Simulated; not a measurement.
# TiO$_{2}$: what the fields show

```xyz
24
Lattice="2.9482 0.0000 0.0000 0.0000 9.5931 0.0000 0.0000 0.0000 10.2352" Properties=species:S:1:pos:R:3 pbc="T T T"
Ti    0.0000    1.2767    0.8510
Ti    1.4741    6.0733    0.8510
Ti    0.0000    8.3163    9.3843
Ti    1.4741    3.5198    9.3843
Ti    0.0000    1.2767    4.2667
Ti    1.4741    6.0733    4.2667
Ti    0.0000    8.3163    5.9686
Ti    1.4741    3.5198    5.9686
O     0.0000    4.7965    0.0000
O     1.4741    0.0000    0.0000
O     0.0000    4.7965    5.1176
O     1.4741    0.0000    5.1176
O     0.0000    0.6309    2.5588
O     1.4741    5.4275    2.5588
O     0.0000    8.9621    7.6764
O     1.4741    4.1656    7.6764
O     0.0000    2.3561    6.1705
O     1.4741    7.1526    6.1705
O     0.0000    7.2370    4.0647
O     1.4741    2.4405    4.0647
O     0.0000    7.2370    1.0529
O     1.4741    2.4405    1.0529
O     0.0000    2.3561    9.1823
O     1.4741    7.1526    9.1823
```

Space group Cmcm; a structure from a database of computed crystals, not necessarily the ambient phase; not relaxed (largest force 0.5 eV/Å); computed pressure about −3 GPa in this cell; the program warned that the cutoff is below the recommended one.

All numbers below come from Kohn-Sham DFT of a periodic cell, PBE, built-in PAW.

In a PAW calculation such maps are meaningful between the atoms, not at the nuclei.

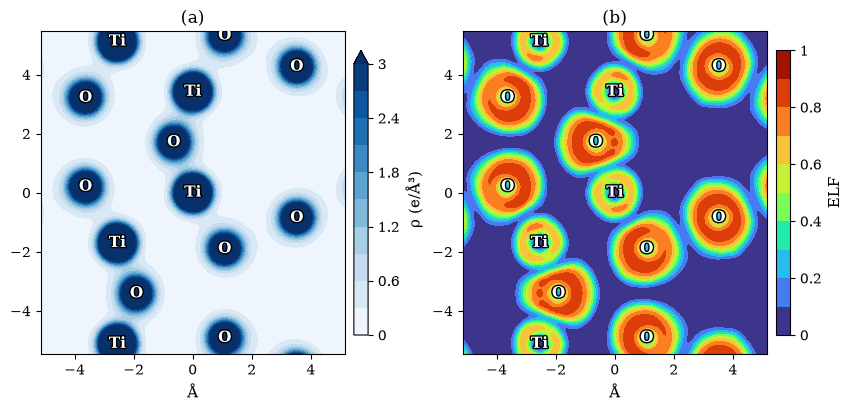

Figure 1. (a) valence electron density; (b) electron localisation function on the (100) plane of the conventional cell.

Question: What do the fields say about this system?

Answer: The section cuts through Ti and O sites.
Ti–O (1.83 Å): the density is about 0.98 e/Å³ at the midpoint; the ELF peaks at about 0.80 in the valence shell of O, 0.6 Å from its nucleus, and is about 0.25 at the midpoint: no localised pair shows between them.
Between the atoms the lowest density in this plane is 0.004 e/Å³.
The features right at Ti lie inside the PAW spheres, where the map follows smoothed inner orbitals and isn't to be read closely.

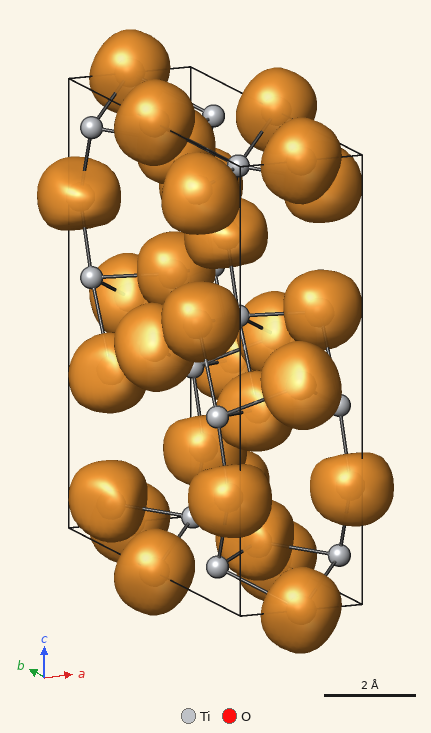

Figure 2. Isosurface of the ELF at 0.65 (orange), seen slightly off an axis. Only the valence region is drawn (cores and ρ < 0.01 e/Å³ removed). Sticks mark near contacts.

Question: Where are the electrons localised?

Answer: At this value the surface marks out 16 regions wrapped around O (the valence shell of each), counted in one cell of 24 atoms. Any copies at cell faces, edges or corners count once.


 Ti–O (1.89 Å): the ELF peaks at about 0.80 in the valence shell of O, 0.6 Å from its nucleus, and is about 0.25 at the midpoint; no localised pair shows between them.

Question: Does the calculation make it a metal, or give it a gap?

Answer: It is gapped, with a Kohn–Sham gap of 2.5 eV on the k-point mesh (the band edges may lie off the mesh, which would make the gap smaller).

The PBE single point behind this (12 atoms in its input) took 6.5 s of wall time on 4 threads of Arm Neoverse V1, with a peak memory of 0.57 GiB. The command was `dft run input.yaml --threads 4 --pin off --max-ram 11264MiB --backend cpu --events-out ev --progress --plain --runs-dir out`. The host was shared, and the program was a development build.
